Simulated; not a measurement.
```
Ni Sb
1.0
     3.92967    0.00000    0.00000
    -1.96483    3.40319    0.00000
     0.00000    0.00000    5.11619
Ni Sb
2 2
Direct
  0.00000 0.00000 0.00000
  0.00000 0.00000 0.50000
  0.33333 0.66667 0.25000
  0.66667 0.33333 0.75000
```

Space group P6₃/mmc; a cell that goes back to a database of computed crystals (as listed there, or changed since), not necessarily the ambient phase; computed without spin polarisation.

The calculation used DFT, r2SCAN, PAW with the program's default frozen-core files, scalar-relativistic.

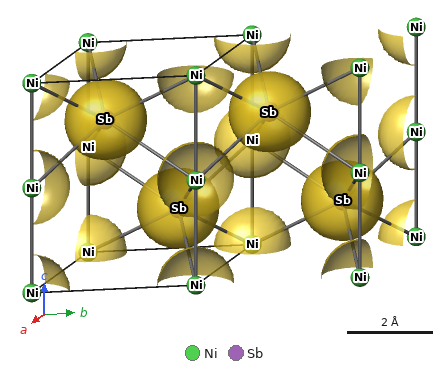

NiSb. Isosurface of the valence charge density (pseudo) at 0.6 e/Å³ (yellow), seen slightly off an axis. Sticks mark near contacts.

Core electrons are frozen (PAW), and the valence fields are smoothed inside the atomic spheres.

Q: Which contacts does the surface bridge?

A: At this value the density breaks into separate islands; it holds about 80 % of the electrons treated as valence (semicore included). It bridges none of the near contacts. It is pinched off along the shortest Ni–Ni (2.56 Å) and Ni–Sb (2.60 Å) contacts. On the grid the lowest density along these lines, outside the cores, is 0.29 e/Å³ (Ni–Ni, 2.56 Å) and 0.38 e/Å³ (Ni–Sb, 2.60 Å).

Q: Metal or insulator at this level of theory?

A: It is gapless in this calculation (a metal or semimetal).

Cost: the run behind this (4 atoms in its input) took 78 s (wall time) on one thread of AMD EPYC 7R43 (Zen 3). The command was `dft run input.yaml --threads 1 --pin off --max-ram 4096MiB --backend cpu --events-out ev --progress --plain --runs-dir out`. The host was shared with other jobs. The program was a development build.
